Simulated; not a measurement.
**SnP (I4mm): equation of state with a fit, by script**

Where is the equilibrium volume of SnP (I4mm), and how stiff is it? A script is to give an equation of state with a fit; the system is SnP (I4mm).

Computed with an electronic-structure code, driven from Python. Level of theory: DFT PBEsol, plane waves, PAW.

**1. The structure**

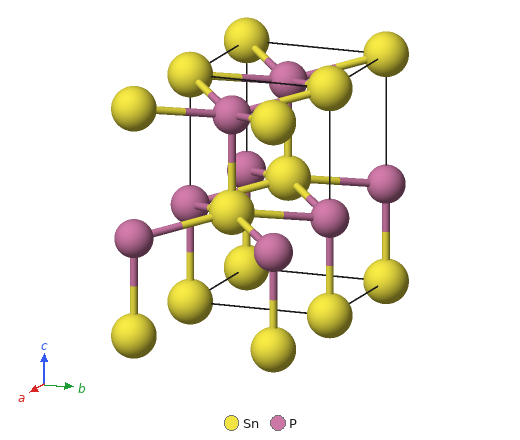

The starting structure, viewed slightly off an axis; tin yellow, phosphorus pink. 2×1×1 cells are drawn. The cell is the conventional one. Atoms on cell faces are repeated.

No structure file is read: the coordinates are typed or built in the script.

**2. The script**

File eos_snp.py:

```python
"""Energy against volume for SnP, with a fit."""

from dataclasses import dataclass

import dft as az
import numpy as np
from pymatgen.analysis.eos import EOS


@dataclass(frozen=True)
class Settings:
    filling: str = "cold"
    kmesh: tuple[int, ...] = (11, 11, 11)


settings = Settings()

vectors0 = np.array([
    [-1.9155, 1.9155, 2.9815],
    [1.9155, -1.9155, 2.9815],
    [1.9155, 1.9155, -2.9815],
])
sites = [
    ("Sn", [0.0, 0.0, 0.0]),
    ("P", [0.428, 0.428, 0.0]),
]


def build(cell):
    crystal = az.Crystal(lattice=az.Lattice.of(cell))
    for symbol, position in sites:
        crystal = crystal.atom(symbol, position)
    return crystal

# uniform scaling of the cell
volumes, energies, pressures = [], [], []
for scale in np.linspace(0.95, 1.07, 5):
    cell = vectors0 * scale ** (1 / 3)
    calculation = build(cell).calculation()
    calculation = calculation.functional(az.Functional.PBESOL)
    calculation = calculation.pseudopotentials("paw").basis(16 * az.Ha)
    calculation = calculation.occupations(settings.filling, width=100 * az.meV)
    calculation = calculation.kpoints(*settings.kmesh).stress()
    report = calculation.run().report
    volumes.append(abs(np.linalg.det(cell)) / len(sites))
    energies.append(report["free_energy_ev"] / len(sites))
    pressures.append(np.trace(report["stress_gpa"]) / 3)
    print(f"V = {volumes[-1]:8.4f} A^3/atom  F = {energies[-1]:.5f} eV/atom  P = {pressures[-1]:8.3f} GPa")

for form in ["vinet", "murnaghan"]:
    fit = EOS(eos_name=form).fit(volumes, energies)
    print(f"{form:18s} V0 {fit.v0:8.4f} A^3/atom  B0 {fit.b0_GPa:7.1f} GPa  B1 {fit.b1:5.2f}")
```

**3. The calls as engine input**

The engine receives this input (first run):

```yaml
crystal:
  lattice:
    - [-1.8830276251075804, 1.8830276251075804, 2.9309563373835816]
    - [1.8830276251075804, -1.8830276251075804, 2.9309563373835816]
    - [1.8830276251075804, 1.8830276251075804, -2.9309563373835816]
  atoms:
    - { symbol: Sn, position: [0.0, 0.0, 0.0] }
    - { symbol: P, position: [0.428, 0.428, 0.0] }
basis:
  ecutwfc: 435.382179935808
kpoints:
  mp_grid:
    grid: [11, 11, 11]
hamiltonian:
  xc: pbesol
  pseudopotentials:
    kind: paw
scf:
  occupations:
    method: cold
    width: 0.1
output:
  stress: true
```

**4. Launch**

Command:

```console
$ python eos_snp.py
```

The log of the run:

```text
V =  20.7851 A^3/atom  F = -3344.95109 eV/atom  P =    4.515 GPa
V =  21.4415 A^3/atom  F = -3344.96350 eV/atom  P =    1.624 GPa
V =  22.0979 A^3/atom  F = -3344.96501 eV/atom  P =   -0.814 GPa
V =  22.7542 A^3/atom  F = -3344.95736 eV/atom  P =   -2.862 GPa
V =  23.4106 A^3/atom  F = -3344.94203 eV/atom  P =   -4.573 GPa
vinet              V0  21.8658 A^3/atom  B0    79.0 GPa  B1  4.79
murnaghan          V0  21.8653 A^3/atom  B0    78.9 GPa  B1  4.85
```

It took 43 s on 1 thread of Arm Neoverse V1, shared host; peak memory 0.46 GiB.

**5. What changed from run to run**

The engine's inputs for some of the other runs:

Run 2, against run 1:

```diff
@@ -3,3 +3,3 @@
-    - [-1.8830276251075804, 1.8830276251075804, 2.9309563373835816]
-    - [1.8830276251075804, -1.8830276251075804, 2.9309563373835816]
-    - [1.8830276251075804, 1.8830276251075804, -2.9309563373835816]
+    - [-1.902643907940489, 1.902643907940489, 2.96148932995279]
+    - [1.902643907940489, -1.902643907940489, 2.96148932995279]
+    - [1.902643907940489, 1.902643907940489, -2.96148932995279]
```

Run 3, against run 1:

```diff
@@ -3,3 +3,3 @@
-    - [-1.8830276251075804, 1.8830276251075804, 2.9309563373835816]
-    - [1.8830276251075804, -1.8830276251075804, 2.9309563373835816]
-    - [1.8830276251075804, 1.8830276251075804, -2.9309563373835816]
+    - [-1.9218638341248717, 1.9218638341248717, 2.991405388380739]
+    - [1.9218638341248717, -1.9218638341248717, 2.991405388380739]
+    - [1.9218638341248717, 1.9218638341248717, -2.991405388380739]
```

Run 5, against run 1:

```diff
@@ -3,3 +3,3 @@
-    - [-1.8830276251075804, 1.8830276251075804, 2.9309563373835816]
-    - [1.8830276251075804, -1.8830276251075804, 2.9309563373835816]
-    - [1.8830276251075804, 1.8830276251075804, -2.9309563373835816]
+    - [-1.9591908727498057, 1.9591908727498057, 3.0495053965562757]
+    - [1.9591908727498057, -1.9591908727498057, 3.0495053965562757]
+    - [1.9591908727498057, 1.9591908727498057, -3.0495053965562757]
```

**6. Run by run**

From the records of these 5 runs:

| run | volume (Å³/atom) | energy from run 3 (meV/atom) | pressure (GPa) | SCF cycles | CPU time (s) |
| --- | --- | --- | --- | --- | --- |
| 1 | 20.785 | 13.93 | 4.52 | 7 | 7.9 |
| 2 | 21.442 | 1.52 | 1.62 | 7 | 7.9 |
| 3 | 22.098 | 0.00 | -0.81 | 7 | 8.1 |
| 4 | 22.754 | 7.65 | -2.86 | 7 | 8.2 |
| 5 | 23.411 | 22.99 | -4.57 | 7 | 8.3 |

Energies are free energies F = E - TS of the smeared occupations. 

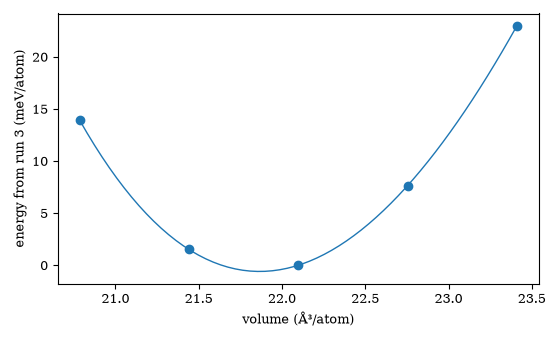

Energy against volume; the line is a third-order Birch-Murnaghan fit.

**7. Outcome**

```
                      quantity           value
                 runs compared               5
               range of energy  22.99 meV/atom
lowest point, volume (Å³/atom)          22.098
      equilibrium volume (fit)   21.87 Å³/atom
            bulk modulus (fit)          79 GPa
```

**Reading.** A third-order Birch-Murnaghan fit through the 5 points (the script's own form differs a little) has its minimum at 21.87 Å³ an atom, 0.1 % below the typed cell, with a bulk modulus of 79 GPa and dB/dP = 4.8. From that minimum the energy rises by 14.5 meV an atom on the compressed side and 23.6 meV on the expanded side. What to keep in mind:
- Shape and fractional positions are held along the curve, so the bulk modulus is an upper value where they are free to relax, by a factor of two or more in layered or hydrogen-bonded cells.
- Pressure is positive in compression.
